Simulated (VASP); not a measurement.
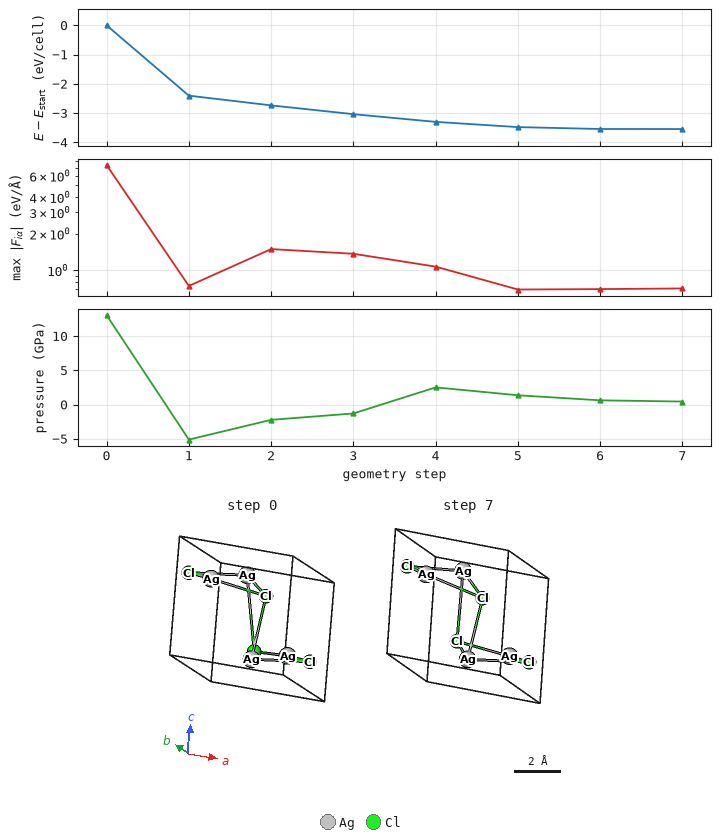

First and last geometry of a relaxation of solid AgCl (set up in P1), with the history of the run. The picture is a ball-and-stick view of the cell of the calculation, seen slightly off an axis.

The run lets cell and atoms move.

Theory: Kohn-Sham DFT of a periodic cell, PBE, VASP PAW PBE potentials, recommended (VASP).

Input file:
```
ALGO = Normal ; EDIFF = 1E-6
EDIFFG = -0.005 ; ENCUT = 600
GGA = PE ; IBRION = 2
ISIF = 3 ; ISMEAR = 0
LASPH = T ; LCHARG = F
LREAL = F ; LWAVE = F
NELM = 80 ; NSW = 40
PREC = Accurate ; SIGMA = 0.05
```

Command:
```bash
cat potpaw_PBE.64/Ag/POTCAR potpaw_PBE.64/Cl/POTCAR > POTCAR
mpirun -np 1 vasp_std > vasp.out
```

Q: What do the curves and the structures tell?

A: The run was cut off at its time limit before the relaxation converged, so the last structure is only a point on the way. Over 7 geometry steps the energy falls by 3.544 eV per cell of the calculation. The largest force component goes from 7.4 to 0.71 eV/Å. Pressure: 13.06 GPa at the start and 0.45 GPa at the end. The atom that moves furthest relative to the cell is a Cl atom (0.78 Å along [−2 3 1]). By element the largest moves are Cl 0.78 Å, Ag 0.33 Å. The volume changes by +4.7 %, with a 5.422 → 5.439 Å (+0.3 %), b unchanged at 5.422 Å, c 5.863 → 6.108 Å (+4.2 %), α 102.7° → 101.0°, β 102.7° → 104.2°, γ 92.7° → 91.8°. Among the contacts that change: Ag–Cl 3.634 → 2.702 Å, Cl–Cl 2.816 → 3.719 Å, Cl–Cl 2.775 → 3.670 Å, Ag–Cl 3.653 → 2.765 Å. New near contacts form: Ag–Cl (3.63 → 2.70 Å), Ag–Cl (3.65 → 2.77 Å). Bond angles that change, for instance: Ag–Cl–Ag 133.7° → 103.3°, Cl–Ag–Cl 110.0° → 90.1°, Cl–Ag–Cl 110.4° → 91.4°. The space group stays P1 (No. 1).

Cost: the PBE cell relaxation behind this (8 atoms in its input) was stopped at its time limit after 56 min of wall time on one MPI rank of Intel Xeon Platinum 8488C (Sapphire Rapids). The host was shared with other jobs, which can slow a run.
